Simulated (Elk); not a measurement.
## A series of single points on Ge

System: Ge (Imma, 2 atoms in the cell).
Method: Kohn-Sham DFT of a periodic cell, PBEsol, APW+lo converged, no spin polarisation (Elk 11.2.3 (patched build)).

The 6 runs differ only in the geometry, by an even scaling of the cell at fixed fractional positions. The structure derives from a Materials Project entry.

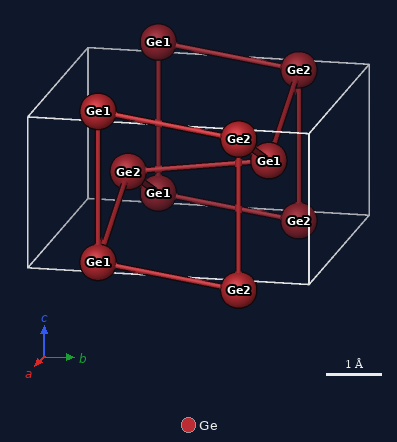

Figure 1. The structure of run 4 (ball-and-stick view of the cell 2 times as large as that of the calculation, set on its symmetry axes, seen slightly off an axis; atoms are numbered from 1 in the order of the input). An atom can appear more than once, as a periodic image.

### Input of run 4
```
tasks
  0

xctype
  22

rgkmax
  10.0

gmaxvr
  20.0

lmaxapw
  10

lmaxo
  10

nrmtscf
  1.5

nxlo
  2

lorbcnd
  .true.

nempty
  8

epspot
  1e-06

epsengy
  1e-05

maxscl
  120

stype
  3

swidth
  0.001837466

tforce
  .true.

sppath
  './'

avec
  -4.74780008612 5.04258089865 2.73341983139
  4.74780008612 -5.04258089865 2.73341983139
  4.74780008612 5.04258089865 -2.73341983139

atoms
  1
  'Ge.in'
  2
  0.3140570000 0.0640570000 0.2500000000   0.000 0.000 0.000
  0.6859430000 0.9359430000 0.7500000000   0.000 0.000 0.000

ngridk
  11 11 11
```

Command:
```bash
OMP_NUM_THREADS=2 elk
```

Lattice vectors (Å) and fractional positions of run 4:
```
  -2.512428    2.668419    1.446463
   2.512428   -2.668419    1.446463
   2.512428    2.668419   -1.446463
Ge  0.314057  0.064057  0.250000
Ge  0.685943  0.935943  0.750000
```

Run 2 differs from it as follows:
```diff
-  -4.74780008612 5.04258089865 2.73341983139
-  4.74780008612 -5.04258089865 2.73341983139
-  4.74780008612 5.04258089865 -2.73341983139
+  -4.65281849420 4.94170210153 2.67873670180
+  4.65281849420 -4.94170210153 2.67873670180
+  4.65281849420 4.94170210153 -2.67873670180
```

### Results, with one run withheld

```tsv
run	volume per atom (Å³)	free energy per atom, from the lowest run given (meV)
1	17.874	2.96
2	18.254	?
3	18.634	0.00
4	19.395	11.53
5	19.775	21.72
6	20.155	34.42
```

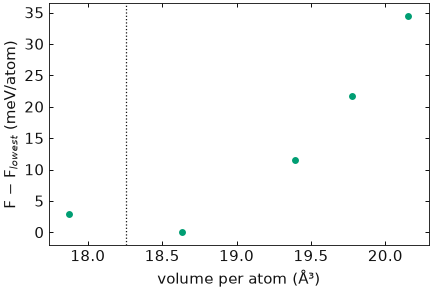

Figure 2. Free energy per atom of the runs given; the dotted line marks run 2.

Fit the runs given and predict run 2.

A cubic polynomial in V^(−2/3) (the Birch–Murnaghan form), fitted to the 5 runs given, misses them by under 0.01 meV per atom. With x = V^(−2/3) − 0.13977 Å⁻², it reads F = 6.2079 − 3692.6 x + 4.8128e+05 x² + 1.428e+06 x³ (meV per atom). At run 2 it gives −0.55 meV per atom, and the run itself gives −0.55. The fit has its minimum at 18.388 Å³ per atom, where V d²F/dV² gives 79.4 GPa. Cell shape and fractional positions are held, so this is the stiffness under even scaling; the relaxed bulk modulus wasn't computed.

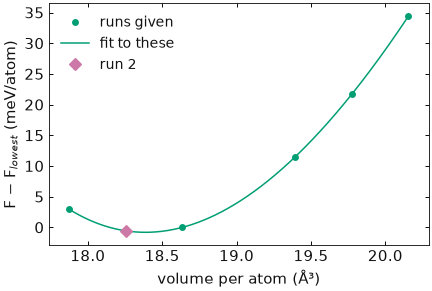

Figure 3. The fit and the withheld run.

### End of the output (run 2)
```
[...]

Charges :
 core                        :    36.00000000
 valence                     :    28.00000000
 interstitial                :    3.164174925
 muffin-tins (core leakage)
  species : 1 (Ge)
   atom 1                    :    30.41791254     (  0.3998170483E-03)
   atom 2                    :    30.41791254     (  0.3998170483E-03)
 total in muffin-tins        :    60.83582508
 total calculated charge     :    63.99920187
 total charge                :    64.00000000
 error                       :   0.7981288095E-03

┌──────────────────────────────┐
│ Self-consistent loop stopped │
└──────────────────────────────┘

Warning : core states of species 1 leak from the muffin-tin :   0.3998170483E-03

Wrote STATE.OUT

Warning : forces can be off the total's slope at a low rgkmax or by a GGA

Forces :
 species :    1 (Ge)
  atom :    1
   Hellmann-Feynman          :     0.00000000   -0.00000000   -0.00880482
   IBS                       :    -0.00000000    0.00000000    0.00982875
   total force               :    -0.00000000    0.00000000    0.00102393
   total magnitude           :     0.00102393
  atom :    2
   Hellmann-Feynman          :    -0.00000000    0.00000000    0.00880482
   IBS                       :     0.00000000   -0.00000000   -0.00982875
   total force               :     0.00000000   -0.00000000   -0.00102393
   total magnitude           :     0.00102393
```

Warnings of the run: core states of species 1 leak from the muffin-tin; forces can be off the total's slope: 2 to 8 per cent in diamond at rgkmax 7 and under, 4e-4 Ha/bohr in iron by PBE: check them with a larger rgkmax.

Cost: 6 timed runs behind this (PBEsol equation of state; inputs of 2 atoms) needed 4.1 to 4.5 min of wall time each (median 4.4 min), on 2 threads of Arm Neoverse V2. The hosts were shared with other jobs, which can slow a run.
